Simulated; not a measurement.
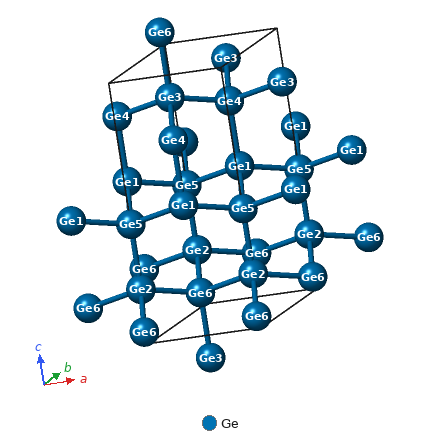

Three computed energy maps of cells of Ge. The picture above is the structure of the first map.

Map 1

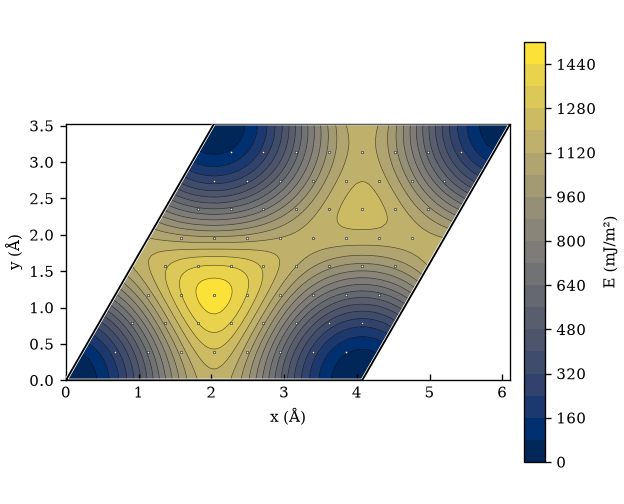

Ge (Fd-3m, No. 227; 6 atoms in the cell). 
- Gamma surface: rigid slide across a plane, one fault a cell; the plane is (1 1 1) of the conventional cell.
- Places are given modulo a cell vector. The map is drawn in real space over the plane of the slide.
- Nothing is relaxed (rigid halves, spacing across the cut fixed).
- The grid has 9 × 9 points; 19 points were computed and 62 follow by symmetry.
- All energies are given in mJ/m² relative to the lowest grid point.
- These are results of an electronic-structure code, DFT PBE, scalar-relativistic, plane waves, PAW, not measurements. Settings: cutoff 420 eV, k-mesh 12×12×5 in the order of the run's cell vectors, gaussian smearing 0.15 eV, no spin polarisation.

The picture shows filled contours, dots at the grid points, the outline of one cell of the plane. Between grid points the surface is interpolated.

Map 2

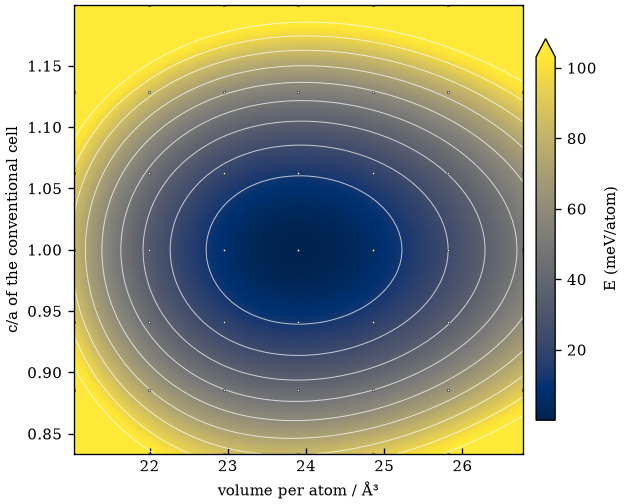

Ge (Fd-3m, No. 227; 2 atoms in the cell). The energy is mapped over volume and the cell's shape. The first coordinate is: volume per atom; the second: c/a of the conventional cell. Nothing is relaxed (symmetry fixes all fractional coordinates). Grid: 7 × 7 points. Points are written as (first, second). All energies are given in meV/atom relative to the lowest grid point. 4 points of the grid have a gap on the k-mesh. Theory: DFT PBE, scalar-relativistic, plane waves, PAW. Settings: cutoff 420 eV, k-mesh 14×14×14, gaussian smearing 0.15 eV, no spin polarisation.

The picture shows a smooth colour map with a few white contour lines, dots at the grid points, one colour for all values above the top of the scale. Between grid points the surface is interpolated.

Map 3

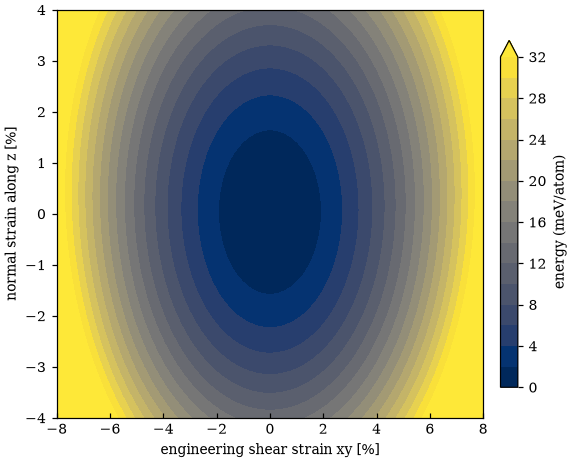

Ge (Fd-3m, No. 227; 2 atoms in the cell). The energy is mapped over two homogeneous strains (x, y and z along the cube axes). Coordinates scanned: (1) engineering shear strain xy; (2) normal strain along z. Nothing is relaxed (fractional coordinates fixed). Grid: 9 × 9 points; 45 points were computed and 36 follow by symmetry. Points are written as (first, second). Energies are in meV/atom, from the lowest grid point. 4 points of the grid have a gap on the k-mesh. Computed with DFT PBE, scalar-relativistic, plane waves, PAW. Settings: cutoff 420 eV, k-mesh 14×14×14, gaussian smearing 0.15 eV, no spin polarisation.

In the figure: filled contours, one colour for all values above the top of the scale. Between grid points the surface is interpolated.

**Summarise the maps one by one.**

Map 1: The lowest grid point is at (0/9, 0/9) of the cell vectors. No other kind of well shows on this grid. The highest grid point, (3/9, 3/9) of the cell vectors, lies 1477 mJ/m² above the lowest. On the interpolated surface the easiest way out of the lowest well to its copy in the next cell or period passes a barrier of about 1200 mJ/m².
Map 2: The lowest grid point is at (23.90 Å³, 1.000). No other kind of well shows on this grid. The highest grid point, (21.03 Å³, 1.200), lies 206 meV/atom above the lowest. Round the minimum the two coordinates are nearly uncoupled.
Map 3: The lowest grid point is at (0 %, 0 %). It is the only kind of minimum in the scanned range. The highest grid point, (−8 %, −4 %), lies 50.5 meV/atom above the lowest. Round the minimum the two coordinates are nearly uncoupled.

**Maps 1, 2, 3 start from a relaxed reference structure. Do they show a way to lower its energy?**

No. In each of them the reference is the lowest point, within the accuracy of the grid, so it is stable against the distortions scanned (other distortions weren't tried).

Time and hardware: 3 timed runs behind this (inputs of 2 to 6 atoms) took 4.9 to 16 min of wall time each, on 1 to 2 threads of Arm Neoverse V2 or Intel Xeon 6975P-C (Granite Rapids). Launch command of the longest: `dft run input.yaml --threads 2 --pin off --max-ram 4096MiB --backend cpu --events-out ev --progress --plain --runs-dir out`. The hosts were shared, so the times are rough. The program was a development build.
